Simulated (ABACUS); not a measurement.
Electronic-structure run, with input and output: Mo (part 2 of 2)

Continued. System: Mo (Im-3m, 1 atom in the cell). Method: Kohn-Sham DFT of a periodic cell, TPSS, SG15 ONCV 1.2 PBE, no spin polarisation (ABACUS 3.10.1); cutoff 1278.93 eV, 8×8×8 k-mesh, fermi-dirac of 0.05 eV. The structure derives from a Materials Project entry.

Geometry of the input (Å; fractional positions):
```
-1.5838  1.5838  1.5838
1.5838  -1.5838  1.5838
1.5838  1.5838  -1.5838
Mo 0.0000  0.0000  0.0000
```

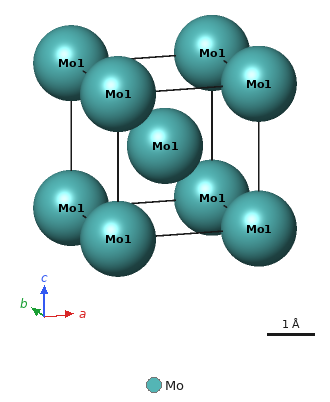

The input geometry (spheres-only view of the cell 2 times as large as that of the calculation, set on its symmetry axes, seen slightly off an axis; atoms are numbered from 1 in the order of the input).

## Log, continued
```
      29  0.50000000  0.50000000  0.50000000  0.0020     292

                               nkstot now = 29
[... K-POINTS DIRECT COORDINATES: 29 rows ...]

           k-point number in this process = 29
       minimum distributed K point number = 29
[... stars of the k points ...]

[... K-POINTS CARTESIAN COORDINATES: 29 rows ...]

[... K-POINTS DIRECT COORDINATES: 29 rows ...]

 SETUP PLANE WAVES FOR WAVE FUNCTIONS
     energy cutoff for wavefunc (unit:Ry) = 94
              fft grid for wave functions = [ 32, 32, 32 ]
                    number of plane waves = 2779
                         number of sticks = 265

 PARALLEL PW FOR WAVE FUNCTIONS
     PROC   COLUMNS(POT)             PW
        1             66            694
        2             66            694
        3             66            694
        4             67            697
 --------------- sum -------------------
        4            265           2779

 SETUP NONLOCAL PSEUDOPOTENTIALS IN PLANE WAVE BASIS
 Mo non-local projectors:
 projector 1 L=0
 projector 2 L=0
 projector 3 L=1
 projector 4 L=1
 projector 5 L=2
 projector 6 L=2
      TOTAL NUMBER OF NONLOCAL PROJECTORS = 18

 Init Non-Local PseudoPotential table :
 Init Non-Local-Pseudopotential done.

                                     npwx = 409

 -------------------------------------------
 SELF-CONSISTENT
 -------------------------------------------
                                 init_chg = atomic

 PW ALGORITHM --------------- ION=   1  ELEC=   1--------------------------------
 Notice: Threshold on eigenvalues was too large.
 hsover_error=0.14 > DRHO=0.0754829
 Origin diag ethr = 0.01
 New diag ethr = 0.000539163

 Density error is 0.0698599710128
                          Error Threshold = 0.000539163303524
----------------------------------------------------------
     Energy           Rydberg                 eV
----------------------------------------------------------
 E_KohnSham     -137.0670221285      -1864.8925088395
 E_Harris       -138.6766278054      -1886.7923175790
 E_Fermi        1.5680775909         21.3347901417
----------------------------------------------------------

 PW ALGORITHM --------------- ION=   1  ELEC=   2--------------------------------

 Density error is 0.00380934967048
                          Error Threshold = 0.000498999792949
----------------------------------------------------------
     Energy           Rydberg                 eV
----------------------------------------------------------
 E_KohnSham     -137.0974837566      -1865.3069605527
 E_Harris       -136.7066053330      -1859.9887867666
 E_Fermi        1.5225554207         20.7154292422
----------------------------------------------------------

 PW ALGORITHM --------------- ION=   1  ELEC=   3--------------------------------

 Density error is 0.000430905180545
                          Error Threshold = 2.72096405034e-05
----------------------------------------------------------
     Energy           Rydberg                 eV
----------------------------------------------------------
 E_KohnSham     -137.1002820942      -1865.3450338885
 E_Harris       -137.1497470530      -1866.0180391799
 E_Fermi        1.5298011051         20.8140118358
----------------------------------------------------------

 PW ALGORITHM --------------- ION=   1  ELEC=   4--------------------------------

 Density error is 4.70277217922e-06
                          Error Threshold = 3.07789414675e-06
----------------------------------------------------------
     Energy           Rydberg                 eV
----------------------------------------------------------
 E_KohnSham     -137.1004975408      -1865.3479651893
 E_Harris       -137.1097757774      -1865.4742020757
 E_Fermi        1.5279399350         20.7886893173
----------------------------------------------------------

 PW ALGORITHM --------------- ION=   1  ELEC=   5--------------------------------

 Density error is 2.51470457883e-07
                          Error Threshold = 3.35912298516e-08
----------------------------------------------------------
     Energy           Rydberg                 eV
----------------------------------------------------------
 E_KohnSham     -137.1005025831      -1865.3480337945
 E_Harris       -137.0974352686      -1865.3063008396
 E_Fermi        1.5276834981         20.7852003141
----------------------------------------------------------

 PW ALGORITHM --------------- ION=   1  ELEC=   6--------------------------------

 Density error is 4.32298038101e-09
                          Error Threshold = 1.79621755631e-09
----------------------------------------------------------
     Energy           Rydberg                 eV
----------------------------------------------------------
 E_KohnSham     -137.1005026679      -1865.3480349480
 E_KS(sigma->0) -137.1002646007      -1865.3447958779
 E_Harris       -137.1007587911      -1865.3515196821
 E_band         -4.4894197120        -61.0816887969
 E_one_elec     -20.7654586512       -282.5285592396
 E_Hartree      18.3882144946        250.1844931724
 E_xc           -15.5617311973       -211.7282150270
 E_Ewald        -119.1610511797      -1621.2692757136
 E_entropy(-TS) -0.0004761343        -0.0064781402
 E_descf        0.0000000000         0.0000000000
 E_exx          0.0000000000         0.0000000000
 E_Fermi        1.5277465486         20.7860581608
----------------------------------------------------------

 charge density convergence is achieved
 final etot is -1865.3480349 eV
 EFERMI = 20.786058161 eV
The vacuum level is 18.865681037 eV

 STATE ENERGY(eV) AND OCCUPATIONS    NSPIN == 1
 1/29 kpoint (Cartesian) = 0.0000 0.0000 0.0000 (390 pws)
       1       -40.9341     0.00390625
       2       -14.0756     0.00390625
       3       -14.0756     0.00390625
       4       -14.0756     0.00390625
       5        13.7115     0.00390625
       6        19.5630     0.00390625
       7        19.5630     0.00390625
       8        19.5630     0.00390625
       9        22.6002    6.82367e-19
      10        22.6002    6.82367e-19
      11        35.8996        0.00000
      12        35.8996        0.00000
      13        35.8996        0.00000
      14        46.8094        0.00000
      15        46.8094        0.00000
      16        50.7195        0.00000
      17        50.7195        0.00000

 2/29 kpoint (Cartesian) = 0.039462 -0.039462 0.0000 (402 pws)
       1       -40.8988      0.0468750
       2       -14.2801      0.0468750
       3       -14.1395      0.0468750
       4       -14.0770      0.0468750
       5        14.3566      0.0468750
       6        19.2049      0.0468750
       7        19.4741      0.0468750
       8        20.1954      0.0468747
       9        22.1721    4.28603e-14
      10        22.6211    5.39750e-18
      11        36.2888        0.00000
      12        36.9518        0.00000
      13        37.0054        0.00000
      14        43.8649        0.00000
      15        45.5373        0.00000
      16        49.3672        0.00000
      17        50.2201        0.00000

 3/29 kpoint (Cartesian) = 0.078924 -0.078924 0.0000 (398 pws)
       1       -40.8127      0.0468750
       2       -14.7564      0.0468750
       3       -14.2907      0.0468750
       4       -14.0804      0.0468750
       5        15.6564      0.0468750
       6        18.4457      0.0468750
       7        19.3484      0.0468750
       8        21.9459    3.95287e-12
       9        22.0654    3.62321e-13
      10        22.7666    2.94035e-19
      11        35.7688        0.00000
      12        36.9437        0.00000
      13        39.9165        0.00000
      14        43.0911        0.00000
      15        44.9528        0.00000
      16        44.9754        0.00000
      17        48.2444        0.00000

 4/29 kpoint (Cartesian) = 0.11839 -0.11839 0.0000 (399 pws)
       1       -40.7253      0.0468750
       2       -15.2113      0.0468750
       3       -14.4380      0.0468750
       4       -14.0840      0.0468750
       5        15.8508      0.0468750
       6        17.7942      0.0468750
       7        20.8412      0.0116783
       8        22.5408    2.68638e-17
       9        23.0714    6.62277e-22
      10        24.2479    3.99438e-32
      11        33.8215        0.00000
      12        34.0792        0.00000
      13        40.4304        0.00000
      14        43.6729        0.00000
      15        44.8056        0.00000
      16        46.4568        0.00000
      17        46.8018        0.00000

 5/29 kpoint (Cartesian) = 0.15785 0.15785 0.31569 (389 pws)
       1       -40.6887      0.0234375
       2       -15.3942      0.0234375
       3       -14.4980      0.0234375
       4       -14.0856      0.0234375
       5        15.6433      0.0234375
       6        17.5481      0.0234375
       7        22.3996    2.26579e-16
       8        22.6132    3.15864e-18
       9        23.2600    7.61819e-24
      10        25.5403    1.18834e-43
      11        32.3325        0.00000
      12        32.9075        0.00000
      13        38.3382        0.00000
      14        43.4077        0.00000
      15        45.9714        0.00000
      16        47.6322        0.00000
      17        51.7616        0.00000

 6/29 kpoint (Cartesian) = 0.078924 -0.039462 -0.039462 (407 pws)
       1       -40.8381      0.0937500
       2       -14.6060      0.0937500
       3       -14.2157      0.0937500
       4       -14.1252      0.0937500
       5        15.4291      0.0937500
       6        18.8463      0.0937500
       7        18.9202      0.0937500
       8        21.5662    1.56886e-08
       9        21.7544    3.63946e-10
      10        22.8906    4.91984e-20
      11        36.9233        0.00000
      12        37.1703        0.00000
      13        38.2181        0.00000
      14        42.6724        0.00000
      15        44.4825        0.00000
      16        46.8169        0.00000
      17        50.7849        0.00000

[... levels at 23 further k points ...]

------------------------------------------------------------------------------------------
 TOTAL-FORCE (eV/Angstrom)
------------------------------------------------------------------------------------------
                       Mo1         0.0000000000         0.0000000000         0.0000000000
------------------------------------------------------------------------------------------

----------------------------------------------------------------
 TOTAL-STRESS (KBAR)
----------------------------------------------------------------
       -39.8244293001        -0.0000000000        -0.0000000000
        -0.0000000000       -39.8244293001         0.0000000000
        -0.0000000000         0.0000000000       -39.8244293001
----------------------------------------------------------------
 TOTAL-PRESSURE: -39.824429 KBAR

 --------------------------------------------
 !FINAL_ETOT_IS -1865.3480349479507368 eV
 --------------------------------------------
```

## Standard output
```
ABACUS v3.10.1

               Atomic-orbital Based Ab-initio Computation at UStc

 dft_functional readin is: MGGA_X_TPSS+MGGA_C_TPSS
 dft_functional in pseudopot file is: PBE
 Please make sure this is what you need

%%%%%%%%%%%%%%%%%%%%%%%%%%%%%%%%%%%%%%%%%%%%%%%%%%%%%%%%%%%%%%%%%%%%%%%%%%%%%%%%%%%%%%%%%%%%%%%%%%%%%%%%%
 Warning: the number of valence electrons in pseudopotential > 6 for Mo: [Kr] 4d5 5s1
 Pseudopotentials with additional electrons can yield (more) accurate outcomes, but may be less efficient.
 If you're confident that your chosen pseudopotential is appropriate, you can safely ignore this warning.
%%%%%%%%%%%%%%%%%%%%%%%%%%%%%%%%%%%%%%%%%%%%%%%%%%%%%%%%%%%%%%%%%%%%%%%%%%%%%%%%%%%%%%%%%%%%%%%%%%%%%%%%%

 UNIFORM GRID DIM        : 32 * 32 * 32
 UNIFORM GRID DIM(BIG)   : 32 * 32 * 32
func,idMGGA_X_TPSS 202
func,idMGGA_C_TPSS 231
 ---------------------------------------------------------
 Self-consistent calculations for electrons
 ---------------------------------------------------------
 SPIN    KPOINTS         PROCESSORS  THREADS
 1       29              4           4
 ---------------------------------------------------------
 Use plane wave basis
 ---------------------------------------------------------
 ELEMENT NATOM       XC
 Mo      1
 ---------------------------------------------------------
 Initial plane wave basis and FFT box
 ---------------------------------------------------------
 -------------------------------------------
 SELF-CONSISTENT :
 -------------------------------------------
 START CHARGE      : atomic
 ITER       ETOT/eV          EDIFF/eV         DRHO         DKIN
 DA1     -1.86489251e+03   0.00000000e+00   6.9860e-02   3.8571e-01
 DA2     -1.86530696e+03  -4.14451713e-01   3.8093e-03   1.4578e-01
 DA3     -1.86534503e+03  -3.80733358e-02   4.3091e-04   4.4689e-02
 DA4     -1.86534797e+03  -2.93130078e-03   4.7028e-06   2.7779e-03
 DA5     -1.86534803e+03  -6.86051853e-05   2.5147e-07   9.1189e-04
 DA6     -1.86534803e+03  -1.15348525e-06   4.3230e-09   8.4448e-04
----------------------------------------------------------------
 TOTAL-STRESS (KBAR)
----------------------------------------------------------------
       -39.8244293001        -0.0000000000        -0.0000000000
        -0.0000000000       -39.8244293001         0.0000000000
        -0.0000000000         0.0000000000       -39.8244293001
----------------------------------------------------------------
 TOTAL-PRESSURE: -39.824429 KBAR
```

## Key numbers

| quantity | value |
| --- | --- |
| outcome | converged |
| space group (tolerance 0.01 Å) | Im-3m (229) |
| electrons treated | 14 |
| free energy | −1865.3480 eV |
| Fermi energy of the self-consistent step | 20.786 eV |
| gap on the k-point mesh | none (metallic) |
| pressure | −3.98 GPa |
| largest force (length of the vector) | under 0.001 eV/Å |
| hardware | 4 threads of Intel Xeon @ 3.00GHz (Skylake/Cascade Lake), 12 GiB of memory available, shared host |
